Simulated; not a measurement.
# Single-point calculation of Cu (part 2 of 2)

Continued. System: Cu (slab, 19 atoms in the cell). Method: DFT PBEsol, scalar-relativistic, plane waves, PAW, no spin polarisation; cutoff 420 eV, 14×5×1 k-mesh, Gaussian smearing of 0.1 eV. The structure derives from an entry of the Crystallography Open Database. It belongs to a series of runs on one base structure; here: (2 2 1) slab cut from the bulk.

Geometry of the input (Å; fractional positions):
```
2.5197  0.0000  0.0000
0.0000  7.5591  0.0000
0.0000  0.0000  25.6901
Cu 0.5000  0.2778  0.2919
Cu 0.0000  0.5556  0.3151
Cu 0.5000  0.8333  0.3382
Cu 0.0000  0.1111  0.3613
Cu 0.5000  0.3889  0.3844
Cu 0.0000  0.6667  0.4075
Cu 0.5000  0.9444  0.4306
Cu 0.0000  0.2222  0.4538
Cu 0.5000  0.5000  0.4769
Cu 0.0000  0.7778  0.5000
Cu 0.5000  0.0556  0.5231
Cu 0.0000  0.3333  0.5462
Cu 0.5000  0.6111  0.5694
Cu 0.0000  0.8889  0.5925
Cu 0.5000  0.1667  0.6156
Cu 0.0000  0.4444  0.6387
Cu 0.5000  0.7222  0.6618
Cu 0.0000  0.0000  0.6849
Cu 0.5000  0.2778  0.7081
```

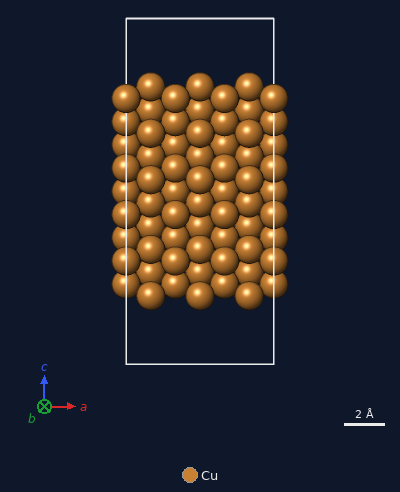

Figure 1. The structure as given in the input (spheres-only view of the 3 × 1 repeat of the cell, with the vacuum cut short, along the b axis). An atom can appear more than once, as a periodic image.

Output, continued
```
  k-point 0: bands = ["-107.2269", "-107.2233", "-107.2128", "-107.2113", "-107.2057", "-107.1958", "-107.1945", "-107.1814", "-107.1810", "-107.1790", "-107.1784", "-107.1563", "-107.1563", "-106.9106", "-106.9106", "-106.8848", "-106.8848", "-106.6682", "-106.6682", "-64.7925", "-64.7870", "-64.7820", "-64.7790", "-64.7685", "-64.7633", "-64.7557", "-64.7488", "-64.7478", "-64.7346", "-64.7282", "-64.7180", "-64.7170", "-64.7121", "-64.7057", "-64.7055", "-64.7026", "-64.7013", "-64.6982", "-64.6973", "-64.6940",
      "-64.6927", "-64.6892", "-64.6857", "-64.6831", "-64.6829", "-64.6799", "-64.6778", "-64.6767", "-64.6758", "-64.6703", "-64.6652", "-64.6632", "-64.6621", "-64.6600", "-64.6575", "-64.6569", "-64.6437", "-64.6436", "-64.4762", "-64.4762", "-64.4313", "-64.4313", "-64.4218", "-64.4218", "-64.4083", "-64.4083", "-64.3894", "-64.3894", "-64.3554", "-64.3554", "-64.2209", "-64.2209", "-64.1892", "-64.1892", "-64.1656", "-64.1656", "-4.3510", "-3.5381", "-2.3442", "-1.8287",
      "-1.8246", "-1.2747", "-1.1740", "-0.9829", "-0.4314", "-0.3618", "-0.0547", "0.1278", "0.2286", "0.2318", "0.3184", "0.4907", "0.5437", "0.5993", "0.7284", "0.8491", "1.0069", "1.2428", "1.2707", "1.3137", "1.4926", "1.5440", "1.6369", "1.7140", "1.7261", "1.7954", "1.8066", "1.8586", "1.8989", "1.9472", "1.9925", "2.0247", "2.0295", "2.0422", "2.0698", "2.0771", "2.0918", "2.1118", "2.1154", "2.1565",
      "2.1635", "2.1668", "2.1668", "2.1946", "2.2195", "2.2281", "2.2401", "2.2451", "2.2986", "2.3411", "2.3582", "2.3768", "2.3827", "2.4031", "2.4588", "2.4843", "2.5419", "2.5848", "2.6447", "2.6534", "2.6818", "2.6893", "2.7058", "2.7345", "2.8470", "2.8747", "2.8823", "2.8852", "2.9014", "2.9312", "2.9422", "2.9915", "3.0237", "3.0458", "3.0632", "3.0854", "3.1289", "3.2021", "3.2266", "3.2276",
      "3.2405", "3.2458", "3.3033", "3.3132", "3.3539", "3.3586", "3.3725", "3.4009", "3.4190", "3.4424", "3.4900", "3.5217", "3.5369", "3.5560", "3.5643", "3.5862", "3.5946", "3.6149", "3.6321", "3.7668", "3.7715", "3.9438", "4.3003", "4.4858", "5.1219", "5.8064", "5.8877", "6.1011", "6.8735", "7.0680", "7.6936", "7.7609", "8.3579", "9.5035", "9.5455", "10.1214", "10.4054", "10.4692", "10.7760", "10.8247",
      "10.9295", "11.5740", "11.7545", "12.0268", "12.2203", "12.2340", "12.6529", "12.8569", "12.9844", "13.0949", "13.1554", "13.3752", "13.4010", "13.5211", "14.3300", "14.4334", "15.1734"]
  k-point 1: bands = ["-107.2269", "-107.2233", "-107.2129", "-107.2113", "-107.2058", "-107.1958", "-107.1944", "-107.1814", "-107.1810", "-107.1790", "-107.1785", "-107.1563", "-107.1563", "-106.9106", "-106.9106", "-106.8848", "-106.8848", "-106.6682", "-106.6682", "-64.7948", "-64.7848", "-64.7807", "-64.7799", "-64.7676", "-64.7645", "-64.7533", "-64.7506", "-64.7468", "-64.7379", "-64.7279", "-64.7199", "-64.7114", "-64.7110", "-64.7088", "-64.7051", "-64.7050", "-64.6999", "-64.6977", "-64.6973", "-64.6967",
      "-64.6913", "-64.6888", "-64.6860", "-64.6826", "-64.6826", "-64.6786", "-64.6775", "-64.6767", "-64.6759", "-64.6706", "-64.6652", "-64.6642", "-64.6626", "-64.6587", "-64.6577", "-64.6575", "-64.6437", "-64.6436", "-64.4762", "-64.4762", "-64.4313", "-64.4313", "-64.4218", "-64.4218", "-64.4083", "-64.4083", "-64.3894", "-64.3894", "-64.3554", "-64.3554", "-64.2209", "-64.2209", "-64.1892", "-64.1892", "-64.1656", "-64.1656", "-4.2407", "-3.4340", "-2.6693", "-2.2628",
      "-1.9100", "-1.0715", "-0.9692", "-0.8064", "-0.5287", "-0.1511", "-0.0903", "-0.0061", "0.1252", "0.3408", "0.3972", "0.5024", "0.6125", "0.6458", "0.7304", "0.8611", "1.0435", "1.0560", "1.3219", "1.3370", "1.4738", "1.5888", "1.6539", "1.6934", "1.6992", "1.7815", "1.8448", "1.8458", "1.8640", "1.8912", "1.9623", "1.9822", "2.0322", "2.0416", "2.0607", "2.0708", "2.0861", "2.1069", "2.1076", "2.1081",
      "2.1482", "2.1690", "2.1908", "2.2238", "2.2278", "2.2870", "2.3032", "2.3067", "2.3374", "2.3568", "2.3693", "2.3994", "2.4057", "2.4173", "2.4333", "2.4728", "2.4876", "2.5709", "2.5901", "2.6298", "2.6983", "2.7180", "2.7471", "2.8087", "2.8347", "2.8875", "2.9010", "2.9292", "2.9499", "2.9747", "2.9895", "3.0329", "3.0419", "3.0634", "3.0908", "3.1181", "3.1241", "3.1509", "3.2168", "3.2243",
      "3.2741", "3.3135", "3.3210", "3.3271", "3.3763", "3.3841", "3.3878", "3.4372", "3.4662", "3.4665", "3.4982", "3.5037", "3.5484", "3.5595", "3.5597", "3.5919", "3.6092", "3.6274", "3.6415", "3.7582", "3.7613", "3.8622", "4.1855", "4.7585", "5.0635", "5.3121", "5.8340", "6.1055", "6.4244", "6.8534", "7.0502", "7.8499", "8.5999", "9.5555", "9.6567", "9.9853", "10.1185", "10.6230", "10.8735", "10.9930",
      "11.0996", "11.3172", "11.3498", "12.1642", "12.3262", "12.4015", "12.7479", "12.9026", "12.9908", "13.1034", "13.4060", "13.5643", "14.2183", "14.2557", "14.4771", "14.5506", "14.6522"]
  k-point 2: bands = ["-107.2268", "-107.2233", "-107.2130", "-107.2113", "-107.2058", "-107.1957", "-107.1944", "-107.1814", "-107.1810", "-107.1789", "-107.1786", "-107.1563", "-107.1563", "-106.9106", "-106.9106", "-106.8848", "-106.8848", "-106.6682", "-106.6682", "-64.7971", "-64.7836", "-64.7793", "-64.7775", "-64.7712", "-64.7608", "-64.7561", "-64.7499", "-64.7477", "-64.7362", "-64.7284", "-64.7216", "-64.7154", "-64.7099", "-64.7079", "-64.7048", "-64.7018", "-64.7017", "-64.6993", "-64.6973", "-64.6942",
      "-64.6906", "-64.6891", "-64.6884", "-64.6818", "-64.6798", "-64.6777", "-64.6772", "-64.6767", "-64.6760", "-64.6713", "-64.6683", "-64.6635", "-64.6610", "-64.6591", "-64.6582", "-64.6579", "-64.6437", "-64.6437", "-64.4762", "-64.4762", "-64.4313", "-64.4313", "-64.4218", "-64.4218", "-64.4083", "-64.4083", "-64.3894", "-64.3894", "-64.3554", "-64.3554", "-64.2209", "-64.2209", "-64.1892", "-64.1892", "-64.1656", "-64.1656", "-3.9143", "-3.3868", "-3.1174", "-2.6131",
      "-1.9491", "-1.4704", "-0.7289", "-0.4128", "-0.2797", "-0.1692", "-0.1350", "0.0617", "0.0707", "0.3405", "0.3624", "0.5468", "0.6842", "0.7395", "0.7900", "0.8715", "0.9063", "1.1103", "1.1877", "1.4118", "1.5109", "1.5612", "1.5771", "1.6627", "1.7408", "1.7716", "1.7960", "1.8062", "1.8723", "1.9142", "1.9513", "1.9819", "1.9988", "2.0214", "2.0366", "2.0755", "2.0895", "2.1002", "2.1235", "2.1542",
      "2.1593", "2.1648", "2.2032", "2.2344", "2.2382", "2.2667", "2.2810", "2.3258", "2.3375", "2.3673", "2.3822", "2.3892", "2.4011", "2.4625", "2.4630", "2.5708", "2.5720", "2.5848", "2.6652", "2.7004", "2.7153", "2.7379", "2.7497", "2.8130", "2.8531", "2.8618", "2.8830", "2.9104", "2.9166", "2.9640", "3.0071", "3.0195", "3.0429", "3.0901", "3.1120", "3.1461", "3.1544", "3.1897", "3.2077", "3.2738",
      "3.2778", "3.3022", "3.3475", "3.3799", "3.4238", "3.4382", "3.4645", "3.4706", "3.4862", "3.5003", "3.5185", "3.5449", "3.5585", "3.5741", "3.5803", "3.6116", "3.6458", "3.7475", "3.7488", "3.7878", "3.9630", "4.0623", "4.4543", "4.4941", "4.7581", "4.9653", "5.1271", "5.5400", "5.8087", "6.6781", "7.0487", "8.1379", "8.5322", "9.4439", "9.6981", "9.9523", "10.0527", "10.3185", "10.5863", "10.7165",
      "11.1371", "11.3770", "11.6042", "11.8052", "12.2290", "12.4373", "13.1339", "13.2446", "13.5757", "13.8708", "13.9032", "14.1647", "14.3258", "14.7324", "14.7690", "15.4401", "15.6269"]
  k-point 23: bands = ["-107.2199", "-107.2171", "-107.2053", "-107.2046", "-107.1992", "-107.1906", "-107.1906", "-107.1762", "-107.1762", "-107.1733", "-107.1733", "-107.1511", "-107.1511", "-106.9045", "-106.9045", "-106.8795", "-106.8795", "-106.6625", "-106.6625", "-64.7891", "-64.7864", "-64.7832", "-64.7796", "-64.7746", "-64.7742", "-64.7731", "-64.7718", "-64.7668", "-64.7627", "-64.7605", "-64.7481", "-64.7378", "-64.7357", "-64.7331", "-64.7312", "-64.7301", "-64.7245", "-64.7211", "-64.7175", "-64.7149",
      "-64.7112", "-64.7085", "-64.7062", "-64.7055", "-64.7040", "-64.7011", "-64.6988", "-64.6959", "-64.6926", "-64.6878", "-64.6862", "-64.6839", "-64.6790", "-64.6787", "-64.6763", "-64.6730", "-64.6586", "-64.6580", "-64.4998", "-64.4998", "-64.4837", "-64.4837", "-64.4473", "-64.4473", "-64.4280", "-64.4280", "-64.3845", "-64.3845", "-64.3506", "-64.3506", "-64.2865", "-64.2865", "-64.1846", "-64.1846", "-64.1604", "-64.1604", "0.0477", "0.0602", "0.0941", "0.1006",
      "0.1530", "0.1583", "0.2840", "0.2977", "0.4151", "0.4619", "0.5520", "0.5909", "0.5935", "0.6344", "0.7613", "0.8000", "0.8253", "0.8469", "0.8992", "0.9682", "1.0878", "1.1568", "1.1611", "1.1748", "1.1759", "1.2731", "1.3049", "1.4882", "1.5191", "1.5263", "1.6227", "1.6374", "1.6950", "1.7132", "1.7951", "1.8080", "1.8654", "1.8855", "1.9278", "1.9750", "1.9826", "1.9991", "2.0423", "2.0470",
      "2.0818", "2.1739", "2.1914", "2.2167", "2.2238", "2.2550", "2.3191", "2.3320", "2.3393", "2.4990", "2.5325", "2.5880", "2.5996", "2.7120", "2.7553", "2.8034", "2.8113", "2.8157", "2.8239", "2.9865", "2.9901", "3.0288", "3.0347", "3.0805", "3.1670", "3.2205", "3.2388", "3.3136", "3.3316", "3.3586", "3.3753", "3.4348", "3.4380", "3.4650", "3.4840", "3.5000", "3.5012", "3.5267", "3.5338", "3.5555",
      "3.5654", "3.5825", "3.5934", "3.6069", "3.6258", "3.6545", "3.6835", "3.6965", "3.7018", "3.7319", "3.7465", "4.8628", "4.8994", "4.9313", "4.9610", "5.3402", "5.3839", "5.5311", "5.5481", "5.9669", "5.9817", "6.3164", "6.3375", "6.6786", "6.7499", "7.1968", "7.9079", "8.4578", "9.5481", "9.9578", "9.9964", "10.0358", "10.4163", "10.4874", "10.6873", "10.8997", "11.1483", "11.1493", "11.4467", "11.4979",
      "11.7775", "11.8104", "12.0445", "12.3063", "12.4958", "12.7920", "12.8718", "13.1063", "13.2956", "13.5920", "14.1316", "14.1558", "14.1903", "14.3710", "14.8027", "15.0278", "15.0340"]
```

Key numbers

```csv
quantity,value
outcome,converged
electrons treated,361
free energy,−125182.2238 eV
"work function, top face",4.63 eV
"work function, bottom face",4.63 eV
Fermi energy,5.127 eV
gap on the k-point mesh,none (metallic)
work function (upper face),4.63 eV
largest force (length of the vector),0.540 eV/Å
hardware,"4 threads of Intel Xeon (Granite Rapids), 32 GiB of memory available, shared host"
wall time,71 s (CPU time 4.5 min)
peak memory,3.2 GiB
```
